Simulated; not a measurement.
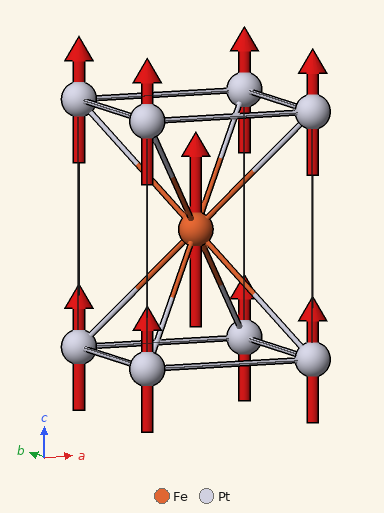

The figure gives a ball-and-stick picture of the atoms, viewed slightly off an axis. The edges of the simulation cell are marked. Arrows are the site magnetic moments above 0.25 μB; longer means larger, and red and blue are up and down (without spin-orbit coupling the axis itself is arbitrary).

This is the state reached for FePt. Setup: DFT PBEsol, scalar-relativistic, plane waves, PAW; a cutoff energy of 420 eV, a 22×22×16 k-point grid, Gaussian smearing of 0.15 eV, collinear spins.

**Characterise the magnetic order.**

Ferromagnetic (within this cell). Site moments: 1 Fe +2.9 μB and 1 Pt +0.4 μB. The net spin moment of the whole cell is 3.2 μB.

Origin of the cell: a structure as deposited in the Crystallography Open Database. The cell was then strained or its atoms displaced on purpose. It was run through an electronic-structure code as a DFT input.

Timing: the PBEsol single point behind this (2 atoms in its input) took 66 s (wall time) on one thread of Intel Xeon 6975P-C (Granite Rapids), with a peak memory of 1.2 GiB. The host was shared, and the program was a development build.
